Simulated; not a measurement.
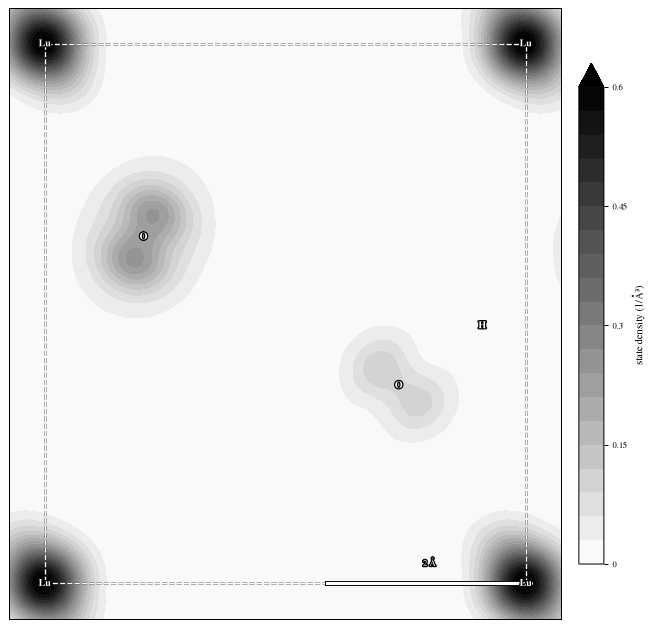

The picture shows: LuHO2. Density of the Kohn–Sham states from −0.6 to 0.0 eV about the valence-band maximum (the top of the valence band), scaled to one electron a cell: a map on the (100) plane of the conventional cell.

Space group Pmn2_1; the calculation finds a residual pressure of about 4 GPa at this fixed cell. The cell comes from a database of computed structures, not from a measurement.

Theory: DFT r2SCAN, scalar-relativistic, plane waves, PAW.

Core electrons are frozen (PAW), so the fields are smoothed inside the atomic spheres.

```
Lu H O
1.0
     3.35851    0.00000    0.00000
     0.00000    4.72909    0.00000
     0.00000    0.00000    5.30650
Lu H O
2 2 4
Direct
  0.00000 0.72145 0.98413
  0.50000 0.27855 0.48413
  0.50000 0.18768 0.96171
  0.00000 0.81232 0.46171
  0.50000 0.01517 0.85082
  0.00000 0.51551 0.62612
  0.00000 0.98483 0.35082
  0.50000 0.48449 0.12612
```

**Describe these states.**

Projected on a minimal set of atomic orbitals (Löwdin), they are O 2p (60 %) and Lu 4f (35 %) (semilocal functionals place f levels too near the Fermi level).
- In space (atomic cells sized by Bader volumes) the density divides as O about 60 %, Lu about 40 % and H little.
- Little of the density lies between the atoms' surroundings.

Of two timed runs behind this (inputs of 8 atoms), the shorter took 12 s of wall time and the longer 47 s, on 2 threads of Intel Xeon 6975P-C (Granite Rapids). Launch command: `dft run input.yaml --threads 2 --pin off --max-ram 4096MiB --backend cpu --events-out ev --progress --plain --runs-dir out`. The hosts were shared with other jobs. The program was a development build.
